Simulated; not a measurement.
**Al$_{7}$GaN$_{8}$: density, localisation and related maps**

```cif
data_structure
_symmetry_space_group_name_H-M 'P 1'
_symmetry_Int_Tables_number 1
_cell_length_a 6.2802
_cell_length_b 6.2802
_cell_length_c 5.0513
_cell_angle_alpha 90.000
_cell_angle_beta 90.000
_cell_angle_gamma 120.000
_cell_volume 172.53
loop_
_atom_site_label
_atom_site_type_symbol
_atom_site_fract_x
_atom_site_fract_y
_atom_site_fract_z
_atom_site_occupancy
Al1 Al 0.33381 0.16691 0.50278 1
Al2 Al 0.83309 0.16691 0.50278 1
Ga1 Ga 0.33333 0.66667 0.50172 1
Al3 Al 0.83309 0.66619 0.50278 1
Al4 Al 0.66667 0.33333 0.00340 1
Al5 Al 0.16575 0.33150 0.00290 1
Al6 Al 0.66850 0.83425 0.00290 1
Al7 Al 0.16575 0.83425 0.00290 1
N1 N 0.33379 0.16690 0.12340 1
N2 N 0.83310 0.16690 0.12340 1
N3 N 0.33333 0.66667 0.11041 1
N4 N 0.83310 0.66621 0.12340 1
N5 N 0.66667 0.33333 0.62266 1
N6 N 0.16266 0.32533 0.62486 1
N7 N 0.67467 0.83734 0.62486 1
N8 N 0.16266 0.83734 0.62486 1
```

Space group P3m1; a cell that goes back to a database of computed crystals (as listed there, or changed since), not necessarily the ambient phase.

These are results of DFT PBE, scalar-relativistic, plane waves, PAW, not measurements.

In a PAW calculation such maps are meaningful between the atoms, not at the nuclei.

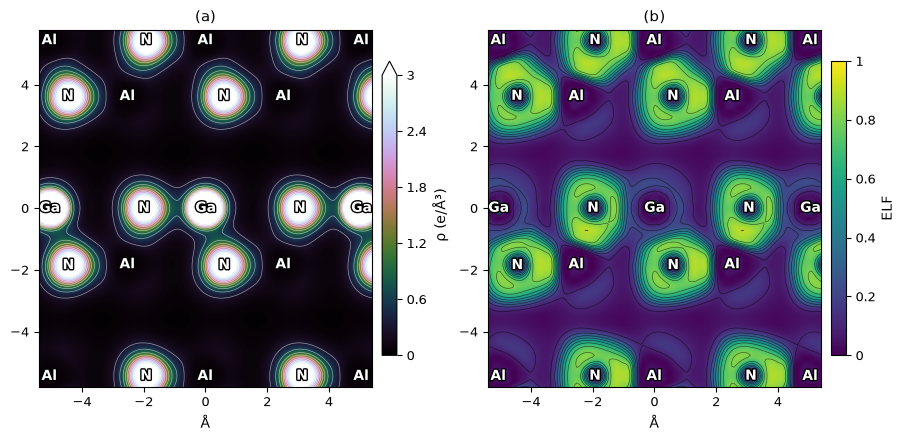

Figure 1. (a) valence electron density; (b) electron localisation function on the (110) plane of the conventional cell.

Describe what can be read from this map.

Answer. Atoms in the plane: Al, Ga and N. Al–N (1.92 Å): ρ is about 0.66 e/Å³ halfway; the ELF peaks at about 0.90 in the valence shell of N, 0.7 Å from its nucleus, and is about 0.85 at the midpoint. Ga–N (1.96 Å): the density is about 0.72 e/Å³ at the midpoint; the ELF peaks at about 0.85 in the valence shell of N, 0.7 Å from its nucleus, and is about 0.45 at the midpoint. Between the atoms the lowest density in this plane is 0.04 e/Å³.

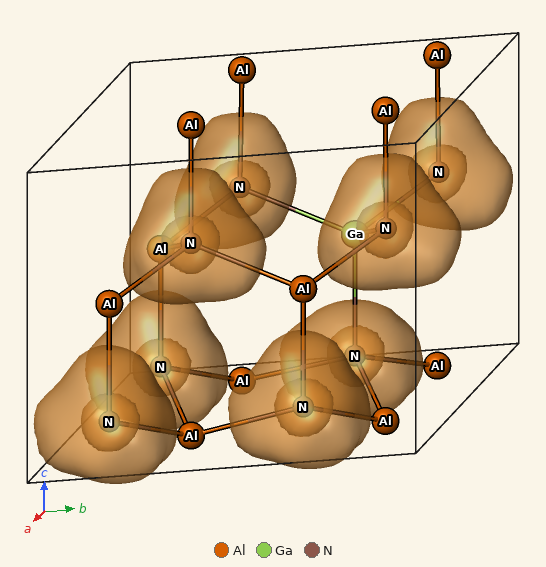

Figure 2. Isosurface of the electron localisation function at 0.7 (orange), seen at an oblique angle. Only the valence region is drawn (cores and ρ < 0.01 e/Å³ removed). Sticks mark near contacts.

What do the ELF domains correspond to?

Answer. At this value the surface marks out eight regions on N in which the atom's valence shell and bonds are merged, counted in one cell of 16 atoms. Any copies at cell faces, edges or corners count once. Along the contacts the grid gives the following. Al–N (1.90 Å): the ELF peaks at about 0.90 between the atoms (a polar covalent bond).

Metal or insulator at this level of theory?

Answer. It is gapped, with a Kohn–Sham gap of 3.7 eV on the k-point mesh (the band edges may lie off the mesh, which would make the gap smaller).

The PBE cell relaxation behind this (16 atoms in its input) took 2.5 min of wall time on 2 threads of Arm Neoverse V1, with a peak memory of 0.52 GiB. Command: `dft run input.yaml --threads 2 --pin off --max-ram 5120MiB --backend cpu --events-out ev --progress --plain --runs-dir out`. The host was shared with other jobs. The program was a development build.
